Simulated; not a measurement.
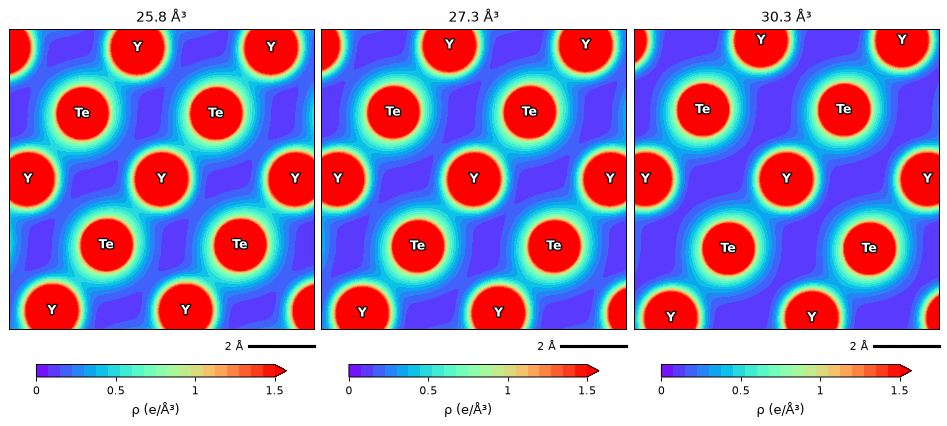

YTe. The valence pseudo-density of cells scaled evenly to different volumes (given per atom above each panel), on the (101) plane of each (indices in the axes of the cell below), at one length scale and on one colour scale.

Computed without spin polarisation.

Theory: DFT PBEsol, scalar-relativistic, plane waves, PAW.

In a PAW calculation such maps are meaningful between the atoms, not at the nuclei.

The largest cell:

```
Y Te
1.0
     0.00000    3.31386    2.76243
     3.31386    0.00000    2.76243
     3.31386    3.31386    0.00000
Y Te
1 1
Direct
  0.00000 0.00000 0.00000
  0.50000 0.50000 0.50000
```

| volume (Å³/atom) | Y–Te contact in the plane (Å) | ρ at its midpoint (e/Å³) | pressure (GPa) | 
| --- | --- | --- | --- |
| 25.84 | 2.619 | 0.466 | 16.0 | 
| 27.34 | 2.668 | 0.432 | 10.0 | 
| 28.84 | 2.716 | ? | ? | 
| 30.34 | 2.762 | 0.374 | 1.8 | 

> Estimate the missing row, and compare with the calculation.

Over the known rows ln ρ falls by 1.54 per Å of Y–Te distance (a least-squares line), which gives 0.401 e/Å³ at 2.716 Å; the calculation gives 0.401 e/Å³. For the pressure, a straight line in volume between the neighbouring rows gives 5.9 GPa; the calculation gives 5.4, lower because pressure rises ever faster on compression.

Time and hardware: 4 timed runs behind this (PBEsol single point; inputs of 2 atoms) took 4.5 to 5 s of wall time each, on one thread of AMD EPYC 9R45 (Zen 5). Launch command: `dft run input.yaml --threads 1 --pin off --max-ram 2048MiB --backend cpu --events-out ev --progress --plain --runs-dir out`. The hosts were shared, so the times are rough. The program was a development build.
